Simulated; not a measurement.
Start from this file.

```cif
data_structure
_symmetry_space_group_name_H-M 'R 3 m :H'
_symmetry_Int_Tables_number 160
_cell_length_a 3.4039
_cell_length_b 3.4039
_cell_length_c 23.8473
_cell_angle_alpha 90.000
_cell_angle_beta 90.000
_cell_angle_gamma 120.000
_cell_volume 239.29
loop_
_atom_site_label
_atom_site_type_symbol
_atom_site_symmetry_multiplicity
_atom_site_Wyckoff_symbol
_atom_site_fract_x
_atom_site_fract_y
_atom_site_fract_z
_atom_site_occupancy
W1 W 3 a 0.00000 0.00000 0.00022 1
Se1 Se 3 a 0.33333 0.66667 0.26353 1
Se2 Se 3 a 0.66667 0.33333 0.07024 1
```

Q: What crystal do these data define?

A: The formula is WSe$_{2}$. The space group is R3m (No. 160); the lattice is rhombohedral (trigonal R). Cell content 3 W, 6 Se; Z = 3. Each W has six Se in a trigonal prismatic arrangement at 2.58 Å. Each Se has three W in a trigonal pyramidal arrangement at 2.58 Å. Some metal-metal contacts may not be counted. The contacts within bonding distance build WSe2 layers parallel to (001).

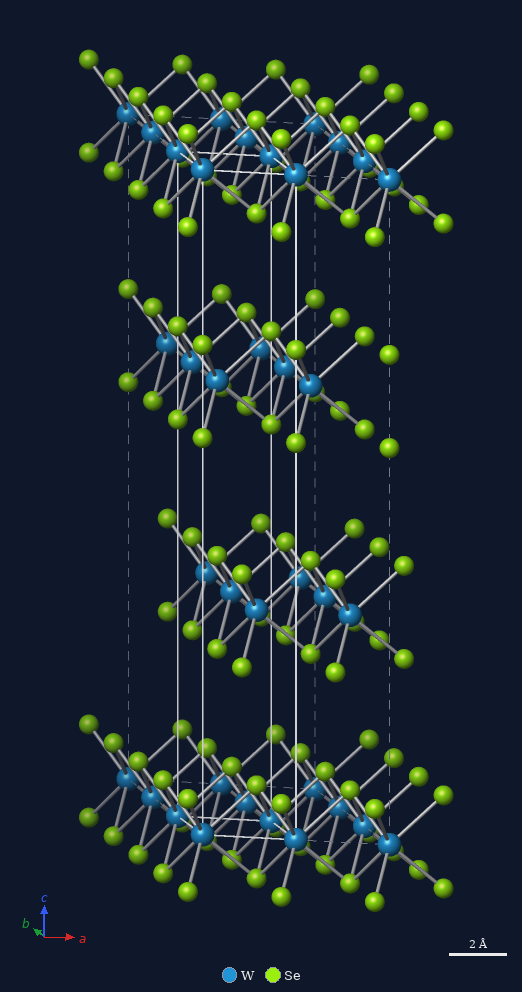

Shown here is a ball-and-stick view of the crystal, taken slightly off an axis. Solid lines give the conventional unit cell, repeated here 2×3×1 times. Some neighbours outside the box are added. Colours: tungsten blue, selenium green.

The structure was taken from a structure listed in the Materials Project, with elements exchanged, so it need not be a known form of the compound. Earlier steps of the study may have refined or changed the cell and positions. It was set up as input for a calculation with the program.

The PBE cell relaxation behind this (3 atoms in its input) was stopped at its time limit after 86 s of wall time on one thread of Intel Xeon 6975P-C (Granite Rapids), with a peak memory of 0.66 GiB. Launch command: `dft run input.yaml --threads 1 --pin off --max-ram 2560MiB --backend cpu --events-out ev --progress --plain --runs-dir out`. The host was shared, so the time is rough. The program was a development build.
